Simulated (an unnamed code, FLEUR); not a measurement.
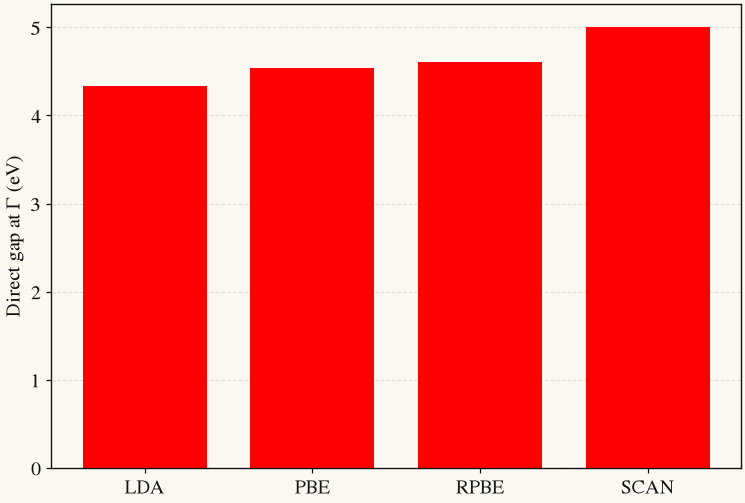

Direct gap at Γ, by several methods on one cell of fluorite-type HfO$_{2}$, space group Fm-3m, 3 atoms in the primitive cell, volume scaled by a factor 0.96; cubic a = 5.046 Å. All runs are without spin-orbit coupling and carry no moments. The cell is at 5 GPa in PBE. The smallest gap is indirect or lies off these points.

```
method  program  Γ (eV)
   LDA  unnamed    4.34
   PBE  unnamed    4.54
  RPBE  unnamed    4.61
  SCAN    FLEUR    5.01
```

**Estimate the r2SCAN values. It was run as: r2SCAN, unnamed-code PAW, 9×9×9 k mesh, 500 eV cutoff, Fermi-Dirac smearing of 0.05 eV (unnamed code).**

A meta-GGA of this kind opens the gap over the LDA and GGA values shown, the highest of which is 4.61 eV (RPBE) at Γ. r2SCAN gives 5.09 eV at Γ, which is +0.55 eV from PBE at Γ.

**How do the methods rank at Γ?**

From low to high: LDA 4.34, PBE 4.54, RPBE 4.61, SCAN 5.01, r2SCAN 5.09 eV. Too close to rank are SCAN against r2SCAN (different programs, potentials and cutoffs).

Settings. LDA: unnamed-code PAW, 9×9×9 k mesh, 420 eV cutoff, Fermi-Dirac smearing of 0.05 eV (unnamed code). PBE: PBE with D4 dispersion, unnamed-code PAW, 9×9×9 k mesh, 420 eV cutoff, Fermi-Dirac smearing of 0.05 eV (unnamed code). RPBE: unnamed-code PAW, 9×9×9 k mesh, 420 eV cutoff, Fermi-Dirac smearing of 0.05 eV (unnamed code). SCAN: all-electron, 9×9×9 k mesh, Fermi-Dirac smearing of 0.05 eV (FLEUR MaX-R8.1 (later development tree)).

These are five of the 10 methods that were run on this cell. The runs come from different programs, which adds differences of its own. Spin-orbit coupling is left out, which matters for Hf. LDA, GGA and most meta-GGA functionals understate gaps. The usual form of HfO2 is monoclinic (baddeleyite). LDA, RPBE and r2SCAN: the PAW data sets were made with another functional. SCAN: the meta-GGA is that of a development version, with a GGA for the radial functions and cores and without core tails. Over all k points computed the smallest gap is 3.72 eV in LDA, 3.94 eV in PBE, 4.04 eV in RPBE, 4.34 eV in SCAN and 4.44 eV in r2SCAN, and a mesh with an odd division can miss a smaller one.

Wall times with 3 atoms in the input: RPBE single point in the unnamed code, 0.54 s on 2 threads; LDA single point in the unnamed code, 1.2 s on 2 threads; PBE+D4 single point in the unnamed code, 1.5 s on 2 threads; r2SCAN single point in the unnamed code, 2.4 s on one thread. They ran on various AMD EPYC, Arm Neoverse and Intel Xeon processors. The times give a sense of scale, and aren't a controlled comparison. The hosts were shared, and the unnamed code was a development build.
